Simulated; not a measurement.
```cif
data_structure
_symmetry_space_group_name_H-M 'P 1'
_symmetry_Int_Tables_number 1
_cell_length_a 2.9452
_cell_length_b 2.9452
_cell_length_c 15.5185
_cell_angle_alpha 90.000
_cell_angle_beta 90.000
_cell_angle_gamma 120.000
_cell_volume 116.58
loop_
_atom_site_label
_atom_site_type_symbol
_atom_site_fract_x
_atom_site_fract_y
_atom_site_fract_z
_atom_site_occupancy
Na1 Na 0.66667 0.33333 0.83333 1
Na2 Na 0.00000 0.00000 0.50000 1
Na3 Na 0.33333 0.66667 0.16667 1
Ni1 Ni 0.66667 0.33333 0.33333 1
Ni2 Ni 0.33333 0.66667 0.66667 1
Ni3 Ni 0.00000 0.00000 0.00000 1
O1 O 0.66667 0.33333 0.60230 1
O2 O 0.33333 0.66667 0.93563 1
O3 O 0.00000 0.00000 0.26897 1
O4 O 0.00000 0.00000 0.73103 1
O5 O 0.66667 0.33333 0.06437 1
O6 O 0.33333 0.66667 0.39770 1
```

Space group R-3m; the calculation finds a residual pressure of about 6 GPa at this fixed cell; spin-polarised. It comes out metallic at this level (no Hubbard term), which in such compounds can be an artefact. Net moment 1.0 μB in the 4-atom cell of the calculation; other magnetic orders weren't tried. The cell comes from a database of computed structures, not from a measurement.

These are results of DFT PBE, scalar-relativistic, plane waves, PAW, not measurements.

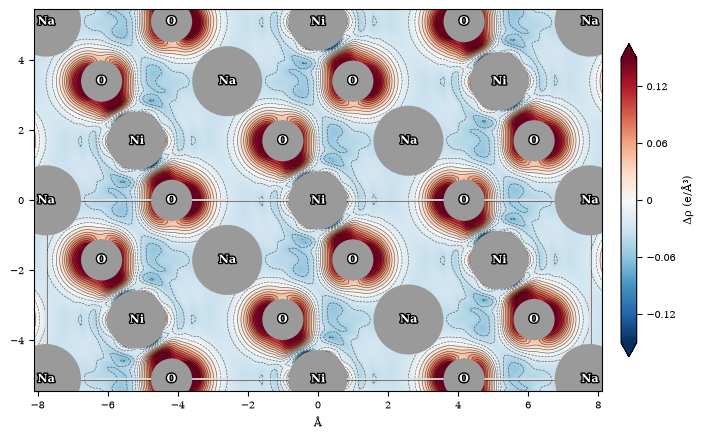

NaNiO$_{2}$. Deformation density (self-consistent density less superposed neutral spherical atoms): a map on the (110) plane of the conventional cell, with grey discs over the atomic cores. Cores are masked to 1.0 Å (Na), 0.8 Å (Ni) and 0.6 Å (O).

Core electrons are frozen (PAW), so the fields are smoothed inside the atomic spheres.

> What does the deformation density say about the bonding?

Ni–O (1.97 Å): Δρ is +0.011 e/Å³ at the midpoint (close to a masked core, so read it with care).
Na–O (2.33 Å): Δρ is +0.006 e/Å³ at the midpoint (close to a masked core, so read it with care).
Na–Na (2.95 Å): Δρ is −0.03 e/Å³ at the midpoint (this contact isn't in the plane drawn).
Ni–Ni (2.95 Å): Δρ is −0.03 e/Å³ at the midpoint (this contact isn't in the plane drawn).
Over the whole cell, outside the masked cores, the largest gain lies at the edge of the masked core of O, and the largest loss, 0.07 e/Å³, lies 1.2 Å from a nickel nucleus and 1.4 Å from an oxygen one.
In all about 0.22 e an atom is rearranged against the free atoms.
Bader charges: Na +0.84, Ni +1.28 and O −1.06 e.

Run time: the run behind this (4 atoms in its input) took 24 s (wall time) on 2 threads of AMD EPYC 7B13 (Zen 3), with a peak memory of 0.62 GiB. Launch command: `dft run input.yaml --threads 2 --pin off --max-ram 4096MiB --backend cpu --events-out ev --progress --plain --runs-dir out`. The host was shared, and the program was a development build.
